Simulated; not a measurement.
# C6F (slab): what the fields show

```cif
data_structure
_symmetry_space_group_name_H-M 'P 1'
_symmetry_Int_Tables_number 1
_cell_length_a 2.4650
_cell_length_b 2.4650
_cell_length_c 25.6987
_cell_angle_alpha 90.000
_cell_angle_beta 90.000
_cell_angle_gamma 120.000
_cell_volume 135.24
loop_
_atom_site_label
_atom_site_type_symbol
_atom_site_fract_x
_atom_site_fract_y
_atom_site_fract_z
_atom_site_occupancy
C1 C 0.66667 0.33333 0.33076 1
C2 C 0.33333 0.66667 0.33082 1
C3 C 0.33333 0.66667 0.46326 1
C4 C 0.00000 0.00000 0.46315 1
C5 C 0.00000 0.00000 0.67692 1
C6 C 0.66667 0.33333 0.67693 1
F1 F 0.33333 0.66667 0.57061 1
```

The program warned that a starting moment wasn't kept; spin-polarised.

Computed with DFT PBE+D3(BJ), scalar-relativistic, plane waves, PAW.

In a PAW calculation such maps are meaningful between the atoms, not at the nuclei.

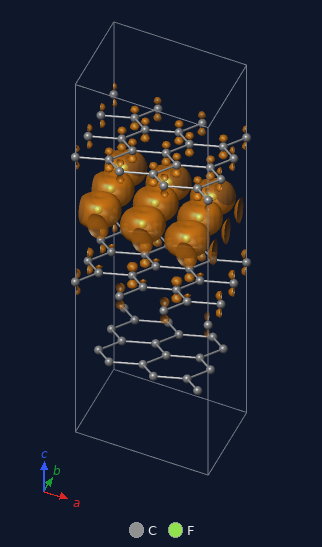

Figure 1. Isosurface of the spin density at +0.03 e/Å³ (orange), seen at an oblique angle. Sticks mark near contacts.

**Which atoms carry the moments, and with what signs?**

The largest spin moments sit on F: +0.8 μB in one cell of 7 atoms: a single local moment. The cell of the calculation (7 atoms) carries 0.9 μB of net spin moment.

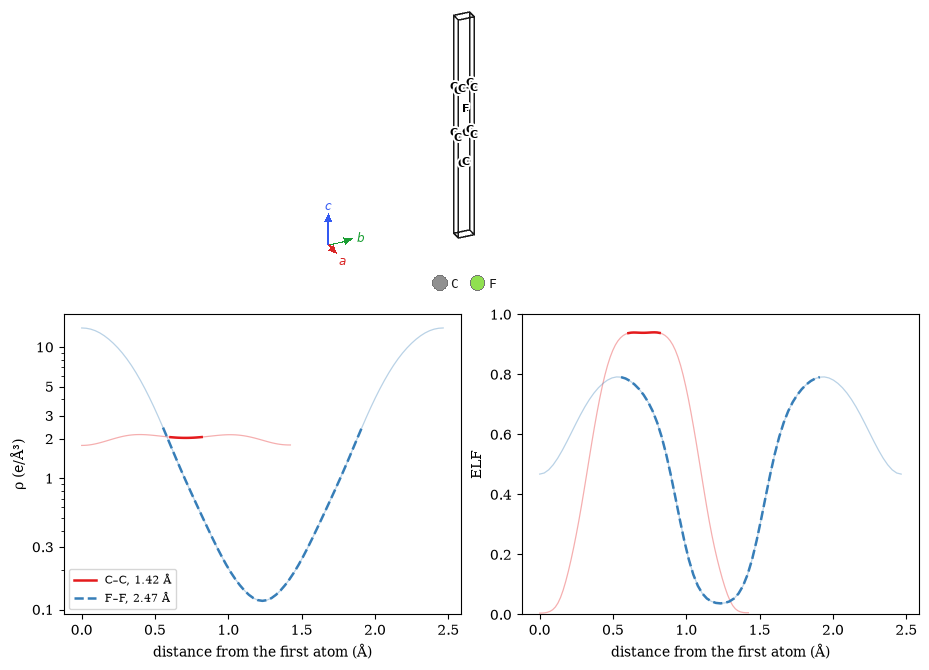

Figure 2. Valence charge density (pseudo) and ELF along straight lines between neighbouring atoms. Thin, pale parts lie inside the atomic spheres. The structure is drawn too.

**What can be read from the curves?**

C–C (1.42 Å): ρ is about 2 e/Å³ halfway; the ELF peaks at about 0.95 between the atoms.
F–F (2.47 Å): ρ at the midpoint is about 0.12 e/Å³; the ELF is about 0.05 at the midpoint (no shared electron pair shows on this line).

**Metal or insulator at this level of theory?**

It is gapless in this calculation (a metal or semimetal).

Time and hardware: the PBE+D3(BJ) relaxation behind this (7 atoms in its input) needed 3.6 min of wall time on one thread of Intel Xeon Platinum 8488C (Sapphire Rapids), with a peak memory of 0.46 GiB. Launch command: `dft run input.yaml --threads 1 --pin off --max-ram 2560MiB --backend cpu --events-out ev --progress --plain --runs-dir out`. The host was shared, so the time is rough. The program was a development build.
